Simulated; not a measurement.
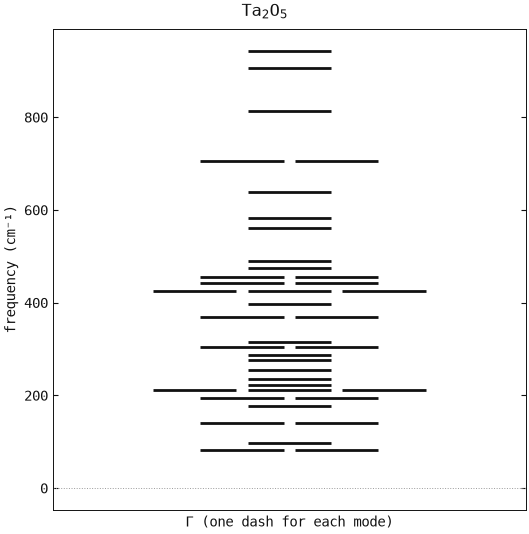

Plotted: zone-centre optical phonon frequencies (the three acoustic modes are left out) for Ta₂O₅, space group C2/c (No. 15).

The given structure:
```cif
data_structure
_symmetry_space_group_name_H-M 'P 1'
_symmetry_Int_Tables_number 1
_cell_length_a 6.8557
_cell_length_b 6.8557
_cell_length_c 5.5255
_cell_angle_alpha 102.774
_cell_angle_beta 102.774
_cell_angle_gamma 41.593
_cell_volume 167.51
loop_
_atom_site_label
_atom_site_type_symbol
_atom_site_fract_x
_atom_site_fract_y
_atom_site_fract_z
_atom_site_occupancy
Ta1 Ta 0.89518 0.38595 0.76763 1
Ta2 Ta 0.61405 0.10482 0.73237 1
Ta3 Ta 0.10482 0.61405 0.23237 1
Ta4 Ta 0.38595 0.89518 0.26763 1
O1 O 0.89696 0.10304 0.75000 1
O2 O 0.10304 0.89696 0.25000 1
O3 O 0.33649 0.44199 0.52231 1
O4 O 0.55801 0.66351 0.97769 1
O5 O 0.66351 0.55801 0.47769 1
O6 O 0.44199 0.33649 0.02231 1
O7 O 0.86564 0.72405 0.87195 1
O8 O 0.27595 0.13436 0.62805 1
O9 O 0.13436 0.27595 0.12805 1
O10 O 0.72405 0.86564 0.37195 1
```

Method: harmonic phonon frequencies at the zone centre with atoms at rest in the given cell, without the long-range term of polar modes, the three translations left out, imaginary frequencies are negative; plane waves with PAW datasets, Γ-centred k mesh. Level: PBEsol, no spin polarisation.

```
      setting            value
  wave cutoff           420 eV
       k mesh            6×6×4
  occupations            fixed
     pressure            0 GPa
phonon method  linear response
```

> What do the frequencies say about stability?

No frequency is imaginary, so the structure is stable to these displacements (zone-boundary modes weren't tested here).

> What is the highest frequency?

The highest mode lies at 943.5 cm⁻¹ (without the field of polar modes).

The PBEsol phonon run behind this took 20 min (wall time) on 4 threads of Intel Xeon at 2.5 GHz (Skylake/Cascade Lake), with a peak memory of 3.8 GiB. Command: `dft run input.yaml --threads 4 --pin off --max-ram 12288MiB --backend cpu --events-out ev --progress --plain --runs-dir out`. The host was shared, and the program was a development build.
